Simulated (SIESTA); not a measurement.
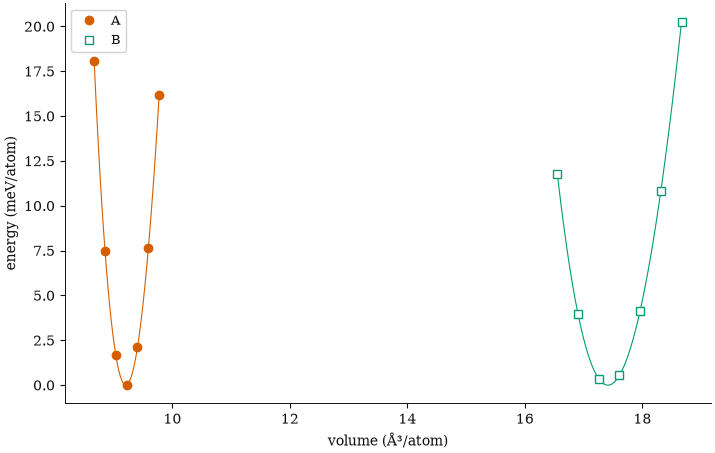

The figure compares two calculations of the energy against volume, each curve from its own zero. The first is for MgO, space group Fm-3m (No. 225).

The cell holds 2 atoms.

Computed with SIESTA 5.4.2: DFT in numerical atomic orbitals with pseudopotentials, no spin polarisation; energies at scaled volumes of the given cell, shape and fractions fixed, counted from the fit's minimum, third-order Birch-Murnaghan fit. Level: LDA.

k mesh 11×11×11; occupations Fermi–Dirac; smearing width 0.05 eV; potentials PseudoDojo 0.4 standard, converted to PSML, two zetas on semicore shells; program settings basis DZP, mesh cutoff 800 Ry.

In the second, O is replaced by S on all its sites, which gives MgS in the same structure. The second calculation uses k mesh 9×9×9.

> Which of A and B is the second calculation, and what did the change do?

B. The equilibrium volume rises from 9.21 to 17.41 Å³/atom (+89 %) and the bulk modulus falls from 165 to 81 GPa (−51 %).

For both, limits of the calculation: mulliken charges mean little with such far-reaching orbitals.

V0 and the bulk modulus come from third-order Birch–Murnaghan fits.

Time and hardware: of two timed runs behind this (LDA equation of state; inputs of 2 atoms), the shorter needed 2.3 min of wall time and the longer 3.3 min, on one thread of Arm Neoverse V2. The hosts were shared with other jobs.
